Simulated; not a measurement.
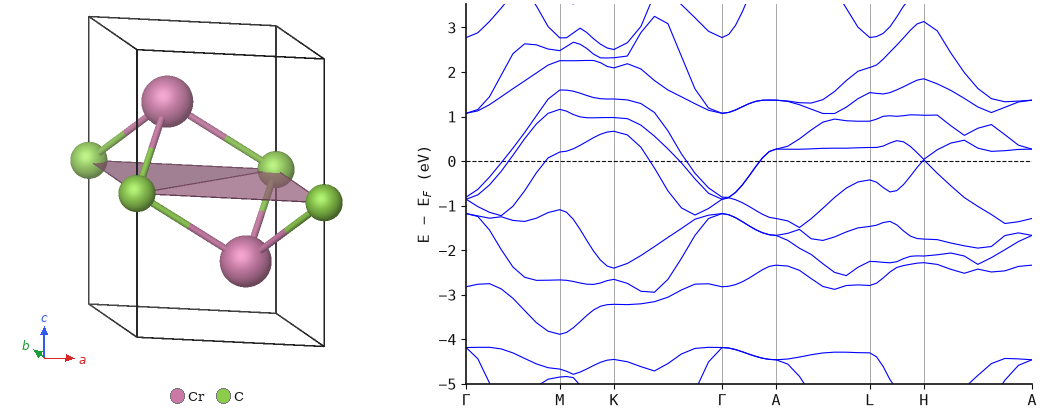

Band structure, beside the structure. Energies are counted from the Fermi level. The path runs straight from each named point to the next.

The material is CdI2-type Cr2C, space group P-3m1, 3 atoms in the cell; a = 2.816 Å, c = 4.231 Å (hexagonal axes).

Level of theory: r2SCAN, all-electron LAPW, collinear spin, no spin-orbit coupling, 11×11×6 k mesh, Fermi-Dirac smearing of 0.05 eV.

**Is there a gap at the Fermi level?**

A metal: 3 bands cross the Fermi level along this path.

The run ends antiferromagnetic, with site moments up to 1.14 μB. The magnetic state is the one that this start led to; another may lie lower. The k mesh is thin for a metal, so its Fermi level is uncertain. The cell is at 7 GPa in this functional. The cell comes from a database of computed structures, and whether it is the stable form of this composition wasn't checked. Bands are joined in order of energy, so crossings between the computed points show as kinks or gaps.

Cost: the r2SCAN band structure behind this (3 atoms in its input) took 2.1 min of wall time on 4 threads of Arm Neoverse V2, with a peak memory of 0.9 GiB. The host was shared with other jobs. The program was a development build.
